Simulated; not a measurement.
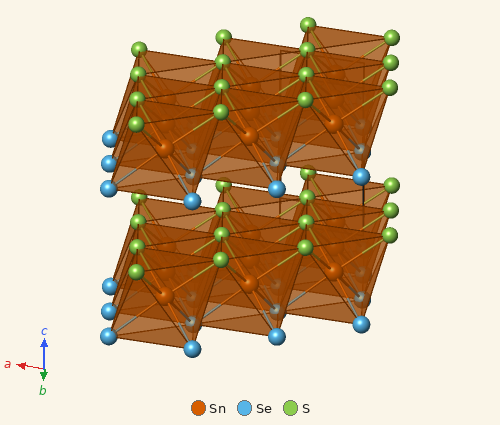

Polyhedra are drawn about Sn (bonds: S–Sn below 2.9 Å and Se–Sn below 3 Å); other atoms are plain spheres.

System SnSeS (space group P3m1, No. 156); source of the atomic positions: the geometry relaxed with DFT PBE+D3(BJ), scalar-relativistic, plane waves, PAW.

Sharing among the drawn polyhedra:

```tsv
site	polyhedron	corner-sharing neighbours	edge-sharing	face-sharing	bond (Å)
Sn	SnSe3S3 octahedron	0	6	0	2.62–2.70
```

They form layers of edge-sharing octahedra parallel to (001).

A run of the PBE+D3(BJ) cell relaxation behind this took 30 s of wall time on 4 threads of Intel Xeon Platinum 8259CL (Skylake/Cascade Lake). Shared host; development build.
